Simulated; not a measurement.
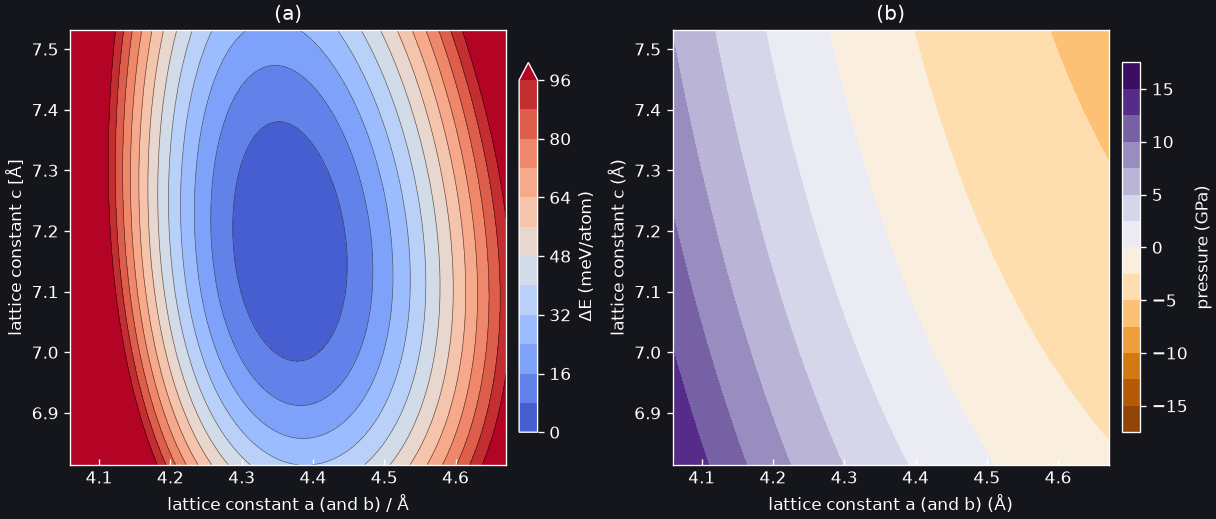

InAs (P6_3mc, No. 186; 4 atoms in the cell). The energy is mapped over the lattice constants a and c of the conventional cell. The first coordinate is: lattice constant a (and b); the second: lattice constant c. Nothing is relaxed (fractional coordinates fixed). The grid has 7 × 7 points. All energies are given in meV/atom relative to the lowest grid point. 5 points of the grid have a gap on the k-mesh. Computed with DFT PBE, scalar-relativistic, plane waves, PAW. Settings: cutoff 420 eV, k-mesh 12×12×6 in the order of the run's cell vectors, gaussian smearing 0.15 eV, no spin polarisation.

Panel (a) is the energy; panel (b) is the computed pressure, in GPa.

Drawn: filled contours, one colour for all values above the top of the scale. Between grid points the surface is interpolated.

How does the pressure vary over the map, and what is it at the lowest grid point?

It runs from −5.7 GPa at lattice constant a (and b) = 4.671 Å, lattice constant c = 7.532 Å to 15.2 GPa at lattice constant a (and b) = 4.060 Å, lattice constant c = 6.814 Å. At the lowest grid point, lattice constant a (and b) = 4.365 Å, lattice constant c = 7.173 Å, it is 0.0 GPa.

| lattice constant c ↓, lattice constant a (and b) → | 4.060 | 4.162 | 4.263 | 4.365 | 4.467 | 4.569 | 4.671 |
| --- | --- | --- | --- | --- | --- | --- | --- |
| 7.532 | 7.4 | 3.4 | 0.4 | −1.9 | −3.6 | −4.8 | −5.7 |
| 7.412 | 8.3 | 4.2 | 1.0 | −1.4 | −3.1 | −4.4 | −5.3 |
| 7.293 | 9.4 | 5.1 | 1.8 | −0.7 | −2.6 | −4.0 | −4.9 |
| 7.173 | 10.6 | 6.1 | 2.6 | 0.0 | −2.0 | −3.4 | −4.4 |
| 7.053 | 11.9 | 7.2 | 3.6 | 0.9 | −1.2 | −2.7 | −3.8 |
| 6.934 | 13.4 | 8.5 | 4.8 | 1.9 | −0.3 | −1.9 | −3.1 |
| 6.814 | 15.2 | 10.1 | 6.1 | 3.1 | 0.8 | −0.9 | −2.2 |

PAW datasets: the set soft_1.

Cost: the run behind this (4 atoms in its input) needed 24 min on 2 threads of Arm Neoverse N1. Command: `dft run input.yaml --threads 2 --pin off --max-ram 4096MiB --backend cpu --events-out ev --progress --plain --runs-dir out`. The host was shared, and the program was a development build.
